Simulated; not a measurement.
# Ge$_{5}$H$_{2}$: geometry relaxation (part 2 of 3)

Continued. System: Ge$_{5}$H$_{2}$ (slab, 28 atoms in the cell). Method: DFT LDA, scalar-relativistic, plane waves, PAW, no spin polarisation; cutoff 420 eV, 3×3×1 k-mesh, Gaussian smearing of 0.05 eV. The structure derives from an entry of the Crystallography Open Database. The input holds or restrains some coordinates.

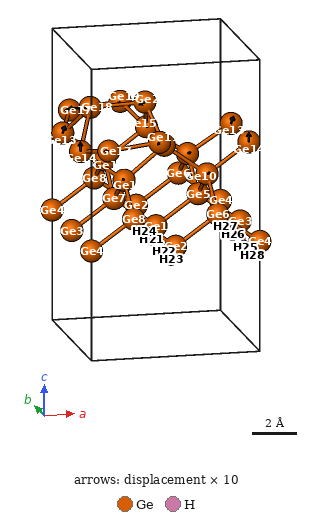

Figure 1. The starting structure with the displacements as black arrows, magnified 10 times (ball-and-stick view of the cell of the calculation, with the vacuum cut short, seen slightly off an axis). The atom that moves furthest is Ge18 (0.11 Å). H stays in place. The cell doesn't change. Among the contacts that change: Ge13–Ge18 2.563 → 2.478 Å, Ge18–Ge20 2.584 → 2.662 Å, Ge17–Ge19 2.415 → 2.429 Å, Ge10–Ge14 2.439 → 2.450 Å. Among the angles that change: Ge12–Ge14–Ge18 97.8° → 100.7°, Ge17–Ge14–Ge18 113.1° → 116.0°, Ge13–Ge17–Ge14 132.2° → 135.0°. After 2 geometry steps the energy has fallen by 64.0 meV per cell of the calculation. The largest force component left free by the constraints goes from 0.57 to 0.018 eV/Å. (Atoms are counted from 1 in the order of the input.)

```
WARN: The output density's exchange-correlation potential varies sharply where the density is thin. Do not read a vacuum level from v_tot or v_xc, or from such a field of the output density. On a cell that repeats whose density bears no net charge and no dipole along the vacuum's axis use v_es (v_loc + v_h of the components); under efield.dipole_correction with no amplitude use v_es + v_field, which holds any external_charges[].barrier, or the levels of the report's work_function block, which leave it out; under a non-zero efield.amplitude the vacuum is tilted and has no level; on a cell that repeats and bears such a dipole with no correction it is tilted too, and efield.dipole_correction with no amplitude gives each side of its ramp a level where efield: is served; in a cell that repeats whose density bears a net charge (total_charge, or a fill off its count) it is curved and has none; of a slab under crystal.periodic whose density bears no net charge use v_es, which has a level on each side, short of where the two are joined; of another it falls or rises all the way out and has none; of a slab beside external_charges read slab_vacuum_level instead, which it has where they leave it neutral. The grid or the basis barely resolves most such structure, and the values can differ between equally converged runs; as a rule a tighter scf.convergence.dr2_threshold does not remove it. Where the density itself ripples (under the LDA too) a higher basis.ecutwfc lessens it. The files hold the spikes' plane waves up to the density's cutoff. Files: v_tot_of_output_density and the like, and their columns of v_z.tsv (output.write_potential); v_xc_of_output_density and the like, and their columns of v_comp_z.tsv (output.write_potential_components). Measured: with its Gaussian average of σ = 0.25 Å subtracted twice, the exchange-correlation potential is over 0.1 eV at 1550 of the grid points where the equally averaged density (valence and model cores) is under 1e-3 e/Å³, and 0.275 eV at the most among them, at an averaged density of 4.9e-5 e/Å³. The input density's (outcome.potential() and, of a run that writes arrays, v_tot and v_xc) is over 0.1 eV, so measured, at 1558 points of its own thin density, 0.275 eV at the most. See output.write_potential in the manual, Limitations
SCF converged after 11 iterations
Free energy (F): -84431.565945 eV
Harris-Foulkes:  -84431.565945 eV  (|F-HF|=3.27e-8)
Internal energy: -84431.546807 eV  (E = F + TS)
E sigma→0 (E₀):  -84431.556376 eV
Entropy (-TS):   -0.019138 eV (-0.683 meV/atom)
Fermi energy:    -0.099762 eV
Dipole field:    D = -0.006188 V/Å  (p = -0.041891 e·Å, saw-weighted, corrected)
Work function:   Φ+ = 4.9374 eV   Φ− = 4.8173 eV
Levels:          The Fermi level and band energies are counted from a zero that moves with the ramp; work functions are not
--- Per-component energies (eV) ---
  E_band       = -5308.605495
  E_kinetic    = 2342.869039
  E_local      = -207898.659303  (includes V_loc(G=0)·N_el)
  E_nonlocal   = 8439.280954
  E_hartree    = 99764.479860
  E_xc         = -1571.335433
  E_vxc        = -1389.954384  (∫ρ·V_xc dr)
  E_paw        = -38822.598154  (= ΣΔE_a)
  E_vpaw       = -6331.424995  (= ΣTr[D̂ρ^β])
  E_aug_tail   = -0.003585  (compensation charges beyond the density's cutoff)
  E_efield     = 0.000130  (sawtooth field / dipole correction)
  E_vefield    = 0.296653  (∫n·V_field dr)
  E_ewald      = 53276.253161
  E_core_change = 38.166525  (= ΣΔE_core)
  E_smearing   = -0.019138  (= −TS)
  E_closure    = 0.000000  (closes the sum)
  Σ components = -84431.565945   (vs F -84431.565945, Δ=0.00e0)
--- Forces (eV/Å), atoms counted from 1 ---
  atom   1  Ge     0.13186053     0.00000000     0.24982044
  atom   2  Ge     0.04966229     0.00000000     0.22940670
  atom   3  Ge    -0.11353149     0.00000000     0.26230476
  atom   4  Ge    -0.06555517     0.00000000     0.26160031
  atom   5  Ge    -0.07019152     0.00000000    -0.09360275
  atom   6  Ge     0.02757285     0.00000000     0.15751236
  atom   7  Ge     0.00901195     0.00000000    -0.80857226
  atom   8  Ge     0.02089238     0.00000000    -0.73788340
  atom   9  Ge     0.00580244     0.00729626    -0.00264940
  atom  10  Ge     0.00580244    -0.00729626    -0.00264940
  atom  11  Ge     0.00203293     0.01029988     0.00201354
  atom  12  Ge     0.00203293    -0.01029988     0.00201354
  atom  13  Ge    -0.00001023     0.00801126    -0.01532130
  atom  14  Ge    -0.00001023    -0.00801126    -0.01532130
  atom  15  Ge     0.01010374    -0.00723424     0.00489362
  atom  16  Ge     0.01010374     0.00723424     0.00489362
  atom  17  Ge     0.00237873     0.00000000     0.49203040
  atom  18  Ge    -0.01848749     0.00000000    -0.05316965
  atom  19  Ge    -0.00650230     0.00000000     0.00184698
  atom  20  Ge    -0.00898332     0.00000000    -0.01017121
  atom  21  H     -0.06274167    -0.00813748    -0.00284078
  atom  22  H     -0.06274167     0.00813748    -0.00284078
  atom  23  H     -0.01320986    -0.00528502     0.01466560
  atom  24  H     -0.01320986     0.00528502     0.01466560
  atom  25  H      0.05205983     0.00867487     0.00078555
  atom  26  H      0.05205983    -0.00867487     0.00078555
  atom  27  H      0.02688125     0.00517705     0.02244632
  atom  28  H      0.02688125    -0.00517705     0.02244632
  max |Σ_I F_I| component: 8.91e-4 eV/Å
--- Band table (eV) ---
  k-point 0: bands = ["-24.6679", "-24.6447", "-24.6172", "-24.6041", "-24.5761", "-24.5653", "-24.5539", "-24.5413", "-24.5345", "-24.5337", "-24.5310", "-24.5279", "-24.5245", "-24.5152", "-24.5122", "-24.5101", "-24.5019", "-24.4874", "-24.4800", "-24.4705", "-24.4650", "-24.4580", "-24.4511", "-24.4461", "-24.4434", "-24.4409", "-24.4294", "-24.4179", "-24.4158", "-24.4084", "-24.4039", "-24.3889", "-24.3663", "-24.3640", "-24.3527", "-24.3430", "-24.3380", "-24.3316", "-24.3303", "-24.3258",
      "-24.3227", "-24.3114", "-24.3100", "-24.3058", "-24.3034", "-24.2899", "-24.2861", "-24.2797", "-24.2789", "-24.2765", "-24.2695", "-24.2667", "-24.2630", "-24.2536", "-24.2505", "-24.2468", "-24.2438", "-24.2412", "-24.2403", "-24.2298", "-24.2272", "-24.2231", "-24.2163", "-24.2140", "-24.2056", "-24.1962", "-24.1859", "-24.1795", "-24.1794", "-24.1649", "-24.1589", "-24.1455", "-24.1426", "-24.1396", "-24.1374", "-24.1330", "-24.1292", "-24.1215", "-24.1193", "-24.1160",
      "-24.1021", "-24.0982", "-24.0892", "-24.0871", "-24.0861", "-24.0832", "-24.0818", "-24.0744", "-24.0665", "-24.0654", "-24.0628", "-24.0520", "-24.0481", "-24.0435", "-24.0280", "-23.9532", "-23.9487", "-23.9419", "-23.9327", "-23.9276", "-12.2981", "-11.0818", "-10.5250", "-10.5159", "-10.4474", "-10.0289", "-9.6470", "-9.2051", "-9.0528", "-8.6964", "-8.5574", "-8.4261", "-8.3926", "-7.2182", "-7.0416", "-6.8019", "-6.7939", "-6.2752", "-5.6012", "-5.4728",
      "-5.2523", "-4.3042", "-3.8839", "-3.3495", "-3.1987", "-2.9878", "-2.9268", "-2.6183", "-2.4821", "-2.4256", "-2.1109", "-2.0688", "-1.7516", "-1.7172", "-1.7050", "-1.2663", "-1.2080", "-1.0231", "-0.9767", "-0.8339", "-0.6626", "-0.4363", "-0.4104", "-0.2749", "-0.1810", "0.8948", "0.9193", "1.2398", "1.4974", "1.5235", "1.8118", "2.0619", "2.1844", "2.2512", "2.3044", "2.6149", "2.9588", "3.1166", "3.2899", "3.5169",
      "3.6699", "3.8553", "3.9760", "4.1651", "4.1948", "4.2340", "4.2908", "4.3213", "4.6066", "4.7189", "4.8412", "4.8665", "5.0586"]
  k-point 1: bands = ["-24.6675", "-24.6444", "-24.6181", "-24.6045", "-24.5784", "-24.5674", "-24.5540", "-24.5496", "-24.5384", "-24.5365", "-24.5353", "-24.5273", "-24.5235", "-24.5180", "-24.5141", "-24.5006", "-24.4942", "-24.4888", "-24.4826", "-24.4699", "-24.4572", "-24.4534", "-24.4490", "-24.4444", "-24.4408", "-24.4340", "-24.4271", "-24.4205", "-24.4158", "-24.4087", "-24.3899", "-24.3877", "-24.3712", "-24.3640", "-24.3506", "-24.3434", "-24.3403", "-24.3370", "-24.3294", "-24.3246",
      "-24.3228", "-24.3161", "-24.3095", "-24.3077", "-24.3026", "-24.2937", "-24.2905", "-24.2834", "-24.2782", "-24.2756", "-24.2706", "-24.2647", "-24.2626", "-24.2558", "-24.2529", "-24.2496", "-24.2441", "-24.2405", "-24.2392", "-24.2353", "-24.2317", "-24.2247", "-24.2162", "-24.2095", "-24.2000", "-24.1933", "-24.1879", "-24.1820", "-24.1749", "-24.1707", "-24.1604", "-24.1450", "-24.1444", "-24.1397", "-24.1342", "-24.1329", "-24.1285", "-24.1215", "-24.1189", "-24.1152",
      "-24.1018", "-24.0983", "-24.0868", "-24.0865", "-24.0860", "-24.0834", "-24.0819", "-24.0738", "-24.0663", "-24.0659", "-24.0626", "-24.0522", "-24.0483", "-24.0439", "-24.0280", "-23.9532", "-23.9485", "-23.9419", "-23.9329", "-23.9265", "-12.0854", "-11.3923", "-10.8656", "-10.4004", "-10.2266", "-9.7982", "-9.5807", "-9.4593", "-9.1469", "-8.9648", "-8.8955", "-8.7705", "-7.4545", "-7.2956", "-7.0311", "-6.6050", "-6.3397", "-5.9601", "-5.2469", "-4.8528",
      "-4.7683", "-4.5344", "-4.1212", "-3.7087", "-3.3540", "-3.3520", "-3.2223", "-3.0287", "-2.6698", "-2.6101", "-2.4712", "-2.2738", "-2.1773", "-1.9814", "-1.8865", "-1.8120", "-1.5966", "-1.3374", "-1.1668", "-0.9594", "-0.6972", "-0.6022", "-0.5717", "-0.2412", "0.4536", "1.2363", "1.3393", "1.5570", "1.7813", "2.0680", "2.3266", "2.5310", "2.5880", "2.6825", "2.8589", "2.9982", "3.1817", "3.2751", "3.3949", "3.5401",
      "3.5804", "3.7946", "3.9518", "4.1922", "4.3144", "4.4771", "4.5276", "4.6123", "4.8264", "4.8918", "4.9489", "5.0998", "5.2093"]
  k-point 2: bands = ["-24.6678", "-24.6446", "-24.6173", "-24.6041", "-24.5770", "-24.5655", "-24.5546", "-24.5408", "-24.5351", "-24.5347", "-24.5313", "-24.5309", "-24.5277", "-24.5207", "-24.5139", "-24.5077", "-24.5008", "-24.4846", "-24.4777", "-24.4659", "-24.4602", "-24.4552", "-24.4495", "-24.4487", "-24.4461", "-24.4390", "-24.4282", "-24.4191", "-24.4147", "-24.4085", "-24.4041", "-24.3964", "-24.3639", "-24.3612", "-24.3566", "-24.3441", "-24.3309", "-24.3293", "-24.3236", "-24.3234",
      "-24.3154", "-24.3122", "-24.3072", "-24.3037", "-24.3034", "-24.2942", "-24.2914", "-24.2865", "-24.2802", "-24.2757", "-24.2729", "-24.2672", "-24.2630", "-24.2595", "-24.2517", "-24.2501", "-24.2447", "-24.2421", "-24.2394", "-24.2297", "-24.2274", "-24.2155", "-24.2140", "-24.2111", "-24.2045", "-24.1944", "-24.1852", "-24.1808", "-24.1799", "-24.1645", "-24.1583", "-24.1451", "-24.1415", "-24.1409", "-24.1368", "-24.1314", "-24.1292", "-24.1224", "-24.1192", "-24.1166",
      "-24.1151", "-24.1020", "-24.0977", "-24.0887", "-24.0886", "-24.0859", "-24.0837", "-24.0713", "-24.0691", "-24.0667", "-24.0558", "-24.0509", "-24.0446", "-24.0349", "-24.0239", "-23.9532", "-23.9487", "-23.9419", "-23.9327", "-23.9276", "-12.1337", "-11.3038", "-10.7580", "-10.3037", "-10.2775", "-10.1132", "-9.6166", "-9.5363", "-9.2706", "-9.0903", "-8.9565", "-7.5491", "-7.3263", "-7.2895", "-6.9519", "-6.8203", "-6.6400", "-6.3026", "-5.6189", "-5.5451",
      "-5.4190", "-4.3480", "-3.5765", "-3.3959", "-3.1870", "-2.9951", "-2.7596", "-2.5969", "-2.5249", "-2.4823", "-2.2811", "-2.1346", "-2.1112", "-1.9787", "-1.9758", "-1.8592", "-1.8369", "-1.6530", "-1.1815", "-1.1352", "-0.6579", "-0.4448", "-0.2929", "-0.1848", "-0.0921", "0.9583", "1.4783", "1.5356", "1.6179", "1.8179", "2.2136", "2.2955", "2.4151", "2.6117", "2.7455", "2.8523", "2.9495", "3.0943", "3.5795", "3.7772",
      "3.8822", "4.0188", "4.0656", "4.1970", "4.2991", "4.3710", "4.4223", "4.5711", "4.7072", "4.8218", "4.9519", "5.0603", "5.0919"]
```

The LDA relaxation behind this (28 atoms in its input) needed 57 s on 4 threads of Intel Xeon 6975P-C (Granite Rapids), with a peak memory of 3.4 GiB. The command was `dft run input.yaml --threads 4 --pin off --max-ram 12288MiB --backend cpu --events-out ev --progress --plain --runs-dir out`. The host was shared, so the time is rough. The program was a development build.
